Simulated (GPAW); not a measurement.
# TaC (Fm-3m) in GPAW: a series of runs

One crystal, TaC, is run at these levels: PBE+U, PBE; tasks: single point.

All numbers are computed with GPAW 26.7.0; they aren't measurements. Logs are shortened: lines on timing, memory, paths and dates and some standing lists are left out, and cuts for length are marked. The log counts tension as positive stress, the text compression.

**1. The crystal as given**

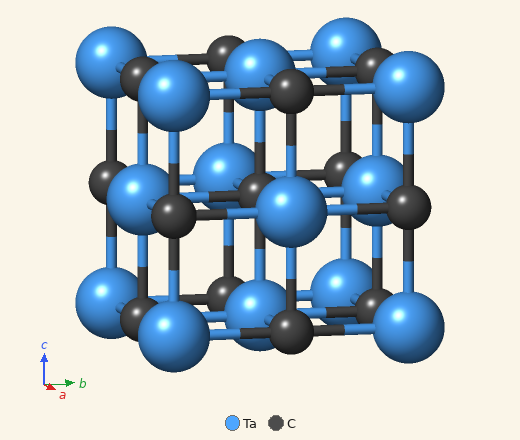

The structure, seen slightly off an axis (tantalum blue, carbon dark grey).

**2. Single point, PBE+U**

Contents of run.py:

```python
import spglib
from ase import Atoms
from ase.dft.bandgap import bandgap
from ase.io import read, write
from ase.units import GPa
from gpaw import GPAW, PW

atoms = read('TaC.cif')
cell, positions, numbers = spglib.find_primitive(
    (atoms.cell[:], atoms.get_scaled_positions(), atoms.numbers), symprec=1e-4)
atoms = Atoms(numbers, cell=cell, scaled_positions=positions, pbc=True)

calc = GPAW(mode=PW(600),
            xc='PBE',
            kpts={'size': (8, 8, 8), 'gamma': True},
            occupations={'name': 'fermi-dirac', 'width': 0.01},
            setups={'Ta': ':d,4.5'},
            nbands=19,
            convergence={'density': 1e-05, 'energy': 1e-05},
            maxiter=150,
            txt='gpaw.txt')
atoms.calc = calc
energy = atoms.get_potential_energy()
forces = atoms.get_forces()
stress = atoms.get_stress()
calc.write('gs.gpw')
write('result.traj', atoms)
print(f'Energy: {energy:.6f} eV')
print('Forces (eV/A):')
print(forces.round(4))
print('Stress (GPa):', (stress / GPa).round(3))
print('Fermi level:', round(calc.get_fermi_level(), 4), 'eV')
print(f'Gap: {bandgap(calc)[0]:.4f} eV, direct: {bandgap(calc, direct=True)[0]:.4f} eV')
```

Contents of TaC.cif:

```cif
data_TaC
_cell_length_a 4.44600000
_cell_length_b 4.44600000
_cell_length_c 4.44600000
_cell_angle_alpha 90.00000000
_cell_angle_beta 90.00000000
_cell_angle_gamma 90.00000000
_space_group_name_H-M_alt 'Fm-3m'
_space_group_name_Hall '-F 4 2 3'
_space_group_IT_number 225
loop_
_space_group_symop_operation_xyz
'x,y,z'
'-x,-y,-z'
'-y,x,z'
'y,-x,-z'
'-x,-y,z'
'x,y,-z'
'y,-x,z'
'-y,x,-z'
'x,-y,-z'
'-x,y,z'
'-y,-x,-z'
'y,x,z'
'-x,y,-z'
'x,-y,z'
'y,x,-z'
'-y,-x,z'
'z,x,y'
'-z,-x,-y'
'z,-y,x'
'-z,y,-x'
'z,-x,-y'
'-z,x,y'
'z,y,-x'
'-z,-y,x'
'-z,x,-y'
'z,-x,y'
'-z,-y,-x'
'z,y,x'
'-z,-x,y'
'z,x,-y'
'-z,y,x'
'z,-y,-x'
'y,z,x'
'-y,-z,-x'
'x,z,-y'
'-x,-z,y'
'-y,z,-x'
'y,-z,x'
'-x,z,y'
'x,-z,-y'
'-y,-z,x'
'y,z,-x'
'-x,-z,-y'
'x,z,y'
'y,-z,-x'
'-y,z,x'
'x,-z,y'
'-x,z,-y'
'x,y+1/2,z+1/2'
'-x,-y+1/2,-z+1/2'
'-y,x+1/2,z+1/2'
'y,-x+1/2,-z+1/2'
[... 63 lines left out ...]
'-z+1/2,y,-x+1/2'
'z+1/2,-x,-y+1/2'
'-z+1/2,x,y+1/2'
'z+1/2,y,-x+1/2'
'-z+1/2,-y,x+1/2'
'-z+1/2,x,-y+1/2'
'z+1/2,-x,y+1/2'
'-z+1/2,-y,-x+1/2'
'z+1/2,y,x+1/2'
'-z+1/2,-x,y+1/2'
'z+1/2,x,-y+1/2'
'-z+1/2,y,x+1/2'
'z+1/2,-y,-x+1/2'
'y+1/2,z,x+1/2'
'-y+1/2,-z,-x+1/2'
'x+1/2,z,-y+1/2'
'-x+1/2,-z,y+1/2'
'-y+1/2,z,-x+1/2'
'y+1/2,-z,x+1/2'
'-x+1/2,z,y+1/2'
'x+1/2,-z,-y+1/2'
'-y+1/2,-z,x+1/2'
'y+1/2,z,-x+1/2'
'-x+1/2,-z,-y+1/2'
'x+1/2,z,y+1/2'
'y+1/2,-z,-x+1/2'
'-y+1/2,z,x+1/2'
'x+1/2,-z,y+1/2'
'-x+1/2,z,-y+1/2'
'x+1/2,y+1/2,z'
'-x+1/2,-y+1/2,-z'
'-y+1/2,x+1/2,z'
'y+1/2,-x+1/2,-z'
'-x+1/2,-y+1/2,z'
'x+1/2,y+1/2,-z'
'y+1/2,-x+1/2,z'
'-y+1/2,x+1/2,-z'
'x+1/2,-y+1/2,-z'
'-x+1/2,y+1/2,z'
'-y+1/2,-x+1/2,-z'
'y+1/2,x+1/2,z'
'-x+1/2,y+1/2,-z'
'x+1/2,-y+1/2,z'
'y+1/2,x+1/2,-z'
'-y+1/2,-x+1/2,z'
'z+1/2,x+1/2,y'
'-z+1/2,-x+1/2,-y'
'z+1/2,-y+1/2,x'
'-z+1/2,y+1/2,-x'
'z+1/2,-x+1/2,-y'
'-z+1/2,x+1/2,y'
'z+1/2,y+1/2,-x'
'-z+1/2,-y+1/2,x'
'-z+1/2,x+1/2,-y'
'z+1/2,-x+1/2,y'
'-z+1/2,-y+1/2,-x'
'z+1/2,y+1/2,x'
'-z+1/2,-x+1/2,y'
'z+1/2,x+1/2,-y'
'-z+1/2,y+1/2,x'
'z+1/2,-y+1/2,-x'
'y+1/2,z+1/2,x'
'-y+1/2,-z+1/2,-x'
'x+1/2,z+1/2,-y'
'-x+1/2,-z+1/2,y'
'-y+1/2,z+1/2,-x'
'y+1/2,-z+1/2,x'
'-x+1/2,z+1/2,y'
'x+1/2,-z+1/2,-y'
'-y+1/2,-z+1/2,x'
'y+1/2,z+1/2,-x'
'-x+1/2,-z+1/2,-y'
'x+1/2,z+1/2,y'
'y+1/2,-z+1/2,-x'
'-y+1/2,z+1/2,x'
'x+1/2,-z+1/2,y'
'-x+1/2,z+1/2,-y'
loop_
_atom_site_label
_atom_site_type_symbol
_atom_site_symmetry_multiplicity
_atom_site_Wyckoff_symbol
_atom_site_fract_x
_atom_site_fract_y
_atom_site_fract_z
_atom_site_occupancy
Ta1 Ta 4 a 0.0000000000 0.0000000000 0.0000000000 1
C1 C 4 b 0.5000000000 0.0000000000 0.0000000000 1
```

Potentials or basis: GPAW PAW data sets (gpaw-data 1.2.1), pw.

Run with:

```bash
$ OMP_NUM_THREADS=1 python run.py
```

gpaw.txt:

```text
__  _  _
 | _ |_)|_||  |
 |__||  | ||/\| - 26.7.0

Input parameters:
  mode=PW(ecut=600.0),
  convergence={'density': 1e-05, 'energy': 1e-05},
  kpts=MonkhorstPack(size=(8, 8, 8), gamma=True),
  maxiter=150,
  nbands=19,
  occupations=Occupations(name='fermi-dirac', width=0.01),
  setups={'Ta': ':d,4.5'},
  xc=XC(name='PBE')

Diagonalizing LCAO Hamiltonian
Converting LCAO to pw mode

              C

       Ta

Atoms  # Å, Bohr magnetons
|   | symbol |        x |        y |        z |    initial magnetic moments |
|---|--------|----------|----------|----------|-----------------------------|
| 0 |     Ta | 0.000000 | 0.000000 | 0.000000 | ( 0.0000,  0.0000,  0.0000) |
| 1 |      C | 2.223000 | 2.223000 | 2.223000 | ( 0.0000,  0.0000,  0.0000) |

Unit cell  # Å
| periodic |        x |        y |        z |  lengths |    angles |
|----------|----------|----------|----------|----------|-----------|
|      yes | 0.000000 | 2.223000 | 2.223000 | 3.143797 | 60.000000 |
|      yes | 2.223000 | 0.000000 | 2.223000 | 3.143797 | 60.000000 |
|      yes | 2.223000 | 2.223000 | 0.000000 | 3.143797 | 60.000000 |

Number of symmetries: 48
Symmetry operations  # r_c * U_cc + t_c -> r_c
|    | kind |            matrix            |
|----|------|------------------------------|
|  0 |  σ   |  1, 0, 0,  1, 0,-1,  1,-1, 0 |
|  1 |  C2  |  1, 0, 0,  1,-1, 0,  1, 0,-1 |
|  2 |  E   |  1, 0, 0,  0, 1, 0,  0, 0, 1 |
|  3 |  σ   |  1, 0, 0,  0, 0, 1,  0, 1, 0 |
|  4 |  C4  |  1, 0,-1,  1, 0, 0,  1,-1, 0 |
|  5 |  S6  |  1, 0,-1,  1,-1, 0,  1, 0, 0 |
|  6 |  σ   |  1, 0,-1,  0, 1,-1,  0, 0,-1 |
|  7 |  C3  |  1, 0,-1,  0, 0,-1,  0, 1,-1 |
|  8 |  S6  |  1,-1, 0,  1, 0, 0,  1, 0,-1 |
|  9 |  C4  |  1,-1, 0,  1, 0,-1,  1, 0, 0 |
| 10 |  C3  |  1,-1, 0,  0,-1, 1,  0,-1, 0 |
| 11 |  σ   |  1,-1, 0,  0,-1, 0,  0,-1, 1 |
| 12 |  σ   |  0, 1, 0,  1, 0, 0,  0, 0, 1 |
| 13 |  C4  |  0, 1, 0,  0, 1,-1, -1, 1, 0 |
| 14 |  C3  |  0, 1, 0,  0, 0, 1,  1, 0, 0 |
| 15 |  S6  |  0, 1, 0, -1, 1, 0,  0, 1,-1 |
| 16 |  C2  |  0, 1,-1,  1, 0,-1,  0, 0,-1 |
| 17 |  σ   |  0, 1,-1,  0, 1, 0, -1, 1, 0 |
| 18 |  S4  |  0, 1,-1,  0, 0,-1,  1, 0,-1 |
| 19 |  C4  |  0, 1,-1, -1, 1, 0,  0, 1, 0 |
| 20 |  C3  |  0, 0, 1,  1, 0, 0,  0, 1, 0 |
| 21 |  σ   |  0, 0, 1,  0, 1, 0,  1, 0, 0 |
| 22 |  S6  |  0, 0, 1,  0,-1, 1, -1, 0, 1 |
| 23 |  C4  |  0, 0, 1, -1, 0, 1,  0,-1, 1 |
| 24 |  S4  |  0, 0,-1,  1, 0,-1,  0, 1,-1 |
| 25 |  C3  |  0, 0,-1,  0, 1,-1,  1, 0,-1 |
| 26 |  C2  |  0, 0,-1,  0,-1, 0, -1, 0, 0 |
| 27 |  S6  |  0, 0,-1, -1, 0, 0,  0,-1, 0 |
| 28 |  S4  |  0,-1, 1,  1,-1, 0,  0,-1, 0 |
| 29 |  C4  |  0,-1, 1,  0, 0, 1, -1, 0, 1 |
| 30 |  C2  |  0,-1, 1,  0,-1, 0,  1,-1, 0 |
| 31 |  σ   |  0,-1, 1, -1, 0, 1,  0, 0, 1 |
| 32 |  C3  |  0,-1, 0,  1,-1, 0,  0,-1, 1 |
| 33 |  S6  |  0,-1, 0,  0, 0,-1, -1, 0, 0 |
| 34 |  S4  |  0,-1, 0,  0,-1, 1,  1,-1, 0 |
| 35 |  C2  |  0,-1, 0, -1, 0, 0,  0, 0,-1 |
| 36 |  C2  | -1, 1, 0,  0, 1, 0,  0, 1,-1 |
| 37 |  S6  | -1, 1, 0,  0, 1,-1,  0, 1, 0 |
| 38 |  S4  | -1, 1, 0, -1, 0, 1, -1, 0, 0 |
| 39 |  C3  | -1, 1, 0, -1, 0, 0, -1, 0, 1 |
| 40 |  S6  | -1, 0, 1,  0, 0, 1,  0,-1, 1 |
| 41 |  C2  | -1, 0, 1,  0,-1, 1,  0, 0, 1 |
| 42 |  C3  | -1, 0, 1, -1, 1, 0, -1, 0, 0 |
| 43 |  S4  | -1, 0, 1, -1, 0, 0, -1, 1, 0 |
| 44 |  C2  | -1, 0, 0,  0, 0,-1,  0,-1, 0 |
| 45 |  i   | -1, 0, 0,  0,-1, 0,  0, 0,-1 |
| 46 |  σ   | -1, 0, 0, -1, 1, 0, -1, 0, 1 |
| 47 |  C2  | -1, 0, 0, -1, 0, 1, -1, 1, 0 |

BZ-sampling:
  Number of BZ points: 512
  Number of IBZ points: 29

  Monkhorst-Pack size: [8, 8, 8]
  Monkhorst-Pack shift: [0.0625, 0.0625, 0.0625]

K-points  # in reciprocal-cell coordinates
|     |                                coordinates |     weight |
|-----|--------------------------------------------|------------|
|   0 | (  0.00000000,   0.00000000,   0.00000000) | 0.00195312 |
|   1 | (  0.12500000,   0.12500000,   0.00000000) | 0.01171875 |
|   2 | (  0.12500000,   0.12500000,   0.12500000) | 0.01562500 |
|   3 | (  0.25000000,   0.12500000,   0.12500000) | 0.02343750 |
|   4 | (  0.25000000,   0.25000000,   0.00000000) | 0.01171875 |
|   5 | (  0.25000000,   0.25000000,   0.12500000) | 0.04687500 |
|   6 | (  0.25000000,   0.25000000,   0.25000000) | 0.01562500 |
|   7 | (  0.37500000,   0.25000000,  -0.37500000) | 0.04687500 |
|   8 | (  0.37500000,   0.25000000,   0.12500000) | 0.04687500 |
|   9 | (  0.37500000,   0.25000000,   0.25000000) | 0.04687500 |
| ... |                                            |            |
|  28 | (  0.50000000,   0.50000000,   0.50000000) | 0.00781250 |

Plane wave coefficients: 754
Cutoff: 600.0 eV

Spin-components: 1 (collinear spins)
Bands:           19
Projectors:      11
Spin-degeneracy: 2
Datatype:        complex128

Density:
  Valence electrons: 17.0
  Components: 1
  Grid points: [18 18 18]
  Charge: 0.0  # |e|

Potential:
  Grid points: [18 18 18]

species:
  Ta:
    name:    Tantalum
    Z:       73.0
    valence: 13
    core:    60
    charge:  0.0  # [|e|]
    Hubbard: {U: 4.5,  # eV
              l: 2,
              scale: True}
    compensation charges:
      type: gauss
      rc: 0.42  # [Å]
      lmax: 2
    cutoffs:
      filter: 2.36  # [Å]
      core: 3.45  # [Å]
    projectors
    | kind |    occ | energy [eV] | rcut [Å] |
    |------|--------|-------------|----------|
    |   5s |  2.000 |     -72.790 |    1.365 |
    |   6s |  2.000 |      -5.429 |    1.365 |
    |   5p |  6.000 |     -39.427 |    1.349 |
    |   6p |  0.000 |      -1.396 |    1.349 |
    |   5d |  3.000 |      -3.603 |    1.307 |
    |    d |        |      23.609 |    1.307 |

    Using partial waves for Ta as LCAO basis

  C:
    name:    Carbon
    Z:       6.0
    valence: 4
    core:    2
    charge:  0.0  # [|e|]
    compensation charges:
      type: gauss
      rc: 0.20  # [Å]
      lmax: 2
    cutoffs:
      filter: 1.14  # [Å]
      core: 1.14  # [Å]
    projectors
    | kind |    occ | energy [eV] | rcut [Å] |
    |------|--------|-------------|----------|
    |   2s |  2.000 |     -13.751 |    0.635 |
    |   2p |  2.000 |      -5.284 |    0.635 |
    |    s |        |      13.461 |    0.635 |
    |    p |        |      21.927 |    0.635 |
    |    d |        |       0.000 |    0.635 |

    Using partial waves for C as LCAO basis

Reference energy: -425200.069516  # eV

eigensolver:
  PPCG
  Converge bands: occupied
  niter=2

density mixing:
  MSR1-Mixer
  Pratt-step length: 0.05
  Maximum mixing coefficient: 0.75
  Old densities: 10
  SVD Regularization: 0.005
  Good broyden scale: 1.0
  Trust region scale: 1.0
  Backstep threshold: 4.0
  History deletion threshold: 6.0
  Fourier metric: weight=20.0, sigma=0.015

occupation numbers:
  Fermi-Dirac:
    width: 0.0100  # eV

poisson solver:
  ecut: 4800.0  # eV

xc functional:
[... 9 lines left out ...]
|iter     | |      energy | eigst |  dens |
|---------|-|-------------|-------|-------|
|iter:   1| |  -18.103821 | +0.05 |       |
|iter:   2| |  -17.328258 | -2.51 | -0.80 |
|iter:   3| |  -15.304127 | -1.41 | -0.86 |
|iter:   4| |  -15.327261 | -3.18 | -1.64 |
|iter:   5| |  -15.347585 | -3.26 | -1.90 |
|iter:   6| |  -15.348405 | -4.78 | -2.74 |
|iter:   7| |  -15.348528 | -5.73 | -3.33 |
|iter:   8| |  -15.348559c| -6.14 | -3.72 |
|iter:   9| |  -15.348559c| -8.35c| -4.59 |
|iter:  10| |  -15.348559c| -7.59c| -4.92 |
|iter:  11| |  -15.348559c| -8.95c| -6.02c|

Converged in 11 steps
Energy contributions relative to reference atoms: (reference = -425200.069516)

Energy contributions:
  Kinetic:          17.961052
  Coulomb:         -19.073755
  Zero:             -0.053403
  External:          0.000000
  Xc:              -14.181892
  Entropy:          -0.001123
  Spinorbit:         0.000000
  ----------------------------
  Free energy:     -15.349121
  Extrapolated:    -15.348559

dipole moment: (-16.014821, -16.014821, -16.014821)  # |e|*Ang

Fermi level: 15.088
Eigenvalues  # (at kpt = [0.000, 0.000, 0.000])
| band index |      eig [eV] | occ [0-2] |
|------------|---------------|-----------|
|          0 |       -54.813 |     2.000 |
|        ... |               |           |
|          3 |       -21.224 |     2.000 |
|          4 |        -0.410 |     2.000 |
|          5 |        13.793 |     2.000 |
|          6 |        13.793 |     2.000 |
|          7 |        13.793 |     2.000 |
|          8 |        14.032 |     2.000 |
[... 8 lines left out ...]
|         17 |        38.709 |     0.000 |
|         18 |        40.779 |     0.000 |

No gap
No difference between direct/indirect transitions

Forces  # eV/Ang
|       x |       y |        z |
|---------|---------|----------|
| 0.00000 | 0.00000 |  0.00000 |  # Ta   0
| 0.00000 | 0.00000 | -0.00000 |  # C    1

Stress tensor  # eV/Ang^3
|         x |         y |         z |
|-----------|-----------|-----------|
| -0.118973 | -0.000000 |  0.000000 |
| -0.000000 | -0.118973 |  0.000000 |
|  0.000000 |  0.000000 | -0.118973 |

# Writing to gs.gpw (mode='')
```

Wall time 14 s (1 thread of Arm Neoverse V1, shared host); peak memory 0.14 GiB.

Results:

```
Free energy            : -15.3491 eV
Pressure               : 19.1 GPa
Band gap on the k mesh : none (metal or under the smearing width)
```

Caveat: the cutoff is short for stress and forces, so pressures can be off by a GPa or more. Spin-orbit coupling is left out, which matters for the levels of Ta.

**3. Single point, PBE**

Contents of TaC.xyz:

```xyz
2
Lattice="0.0000000000 2.2230000000 2.2230000000 2.2230000000 0.0000000000 2.2230000000 2.2230000000 2.2230000000 0.0000000000" Properties=species:S:1:pos:R:3 pbc="T T T"
Ta     0.0000000000      0.0000000000      0.0000000000
C      2.2230000000      2.2230000000      2.2230000000
```

Potentials or basis: GPAW PAW data sets (gpaw-data 1.2.1), pw.

Run with:

```bash
$ OMP_NUM_THREADS=1 gpaw run TaC.xyz -p 'mode=PW(800),xc=PBE,kpts={size:(10,10,10),gamma:True},occupations={name:fermi-dirac,width:0.05},nbands=19,convergence={density:1e-05,energy:1e-05},maxiter=150,txt=gpaw.txt' --properties efs -w gs.gpw
```

Run time: 9 s. Hardware: 1 thread of AMD EPYC 9R45 (Zen 5), shared host; peak memory 0.17 GiB.

Results (log left out):

```yaml
Free_energy: -20.2886 eV
Pressure: 7.3 GPa
Band_gap_on_the_k_mesh: none (metal or under the smearing width)
```

Levels at points of the mesh, in eV from the Fermi level:
| k point | band 6 | band 7 | band 8 | band 9 | band 10 | band 11 | band 12 | band 13 |
| --- | --- | --- | --- | --- | --- | --- | --- | --- |
| (0.00, 0.00, 0.00) | -1.29 | -1.29 | -1.29 | -0.45 | -0.45 | -0.45 | 0.73 | 0.73 |
| (0.50, 0.50, 0.00) | -4.57 | -4.51 | -1.73 | -1.73 | 2.69 | 4.17 | 4.17 | 7.05 |
| (0.50, 0.50, 0.50) | -8.69 | -5.44 | -5.44 | 2.79 | 2.79 | 3.79 | 5.43 | 10.05 |

Spin-orbit coupling is left out, which matters for the levels of Ta.

**4. The reference run**

An earlier run on the cell as given: functional PBE; potentials or basis GPAW PAW data sets (gpaw-data 1.2.1); cutoff 800 eV; basis pw; k mesh 10 × 10 × 10; occupations fermi-dirac, width 0.05 eV; no spin polarisation.

- Pressure: 7.3 GPa
- Band gap on the k mesh: none (metal or under the smearing width)
